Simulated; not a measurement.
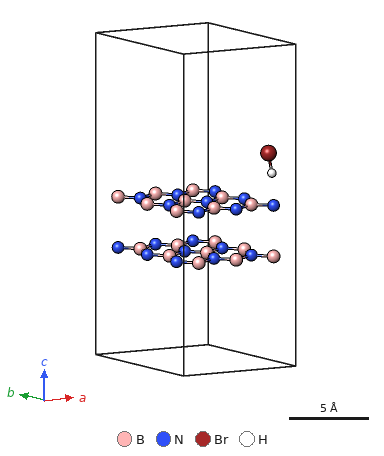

We look at a ball-and-stick model of the crystal from the side at a slight tilt. The wireframe shows the simulation cell. Finite groups of bonded atoms are drawn whole.

B₁₈HBrN₁₈, a = 7.52 Å, b = 7.52 Å, c = 21.31 Å, α = 90.00°, β = 90.00°, γ = 120.00°.

Run with an electronic-structure code, DFT PBE+D3(BJ), scalar-relativistic, plane waves, PAW and these settings: a cutoff energy of 420 eV, k-points on a 3×3×1 grid, Gaussian smearing of 0.05 eV, no spin polarisation.

**What does the calculation say: metal or gapped?**

An insulator at this level, with a gap of 4.54 eV on the k-mesh (the true edges may lie between mesh points, so the gap can be somewhat smaller).

It goes back to a structure based on an entry of the Crystallography Open Database, from which, or from its relaxed cell, a slab was cut and an adsorbate added. The atoms were relaxed in a fixed cell with DFT PBE+D3(BJ), scalar-relativistic, plane waves, PAW, but for 18 held in place.

Timing: the PBE+D3(BJ) relaxation behind this (38 atoms in its input) took 18 min on 4 threads of Arm Neoverse N1, with a peak memory of 2.7 GiB. The host was shared with other jobs. The program was a development build.
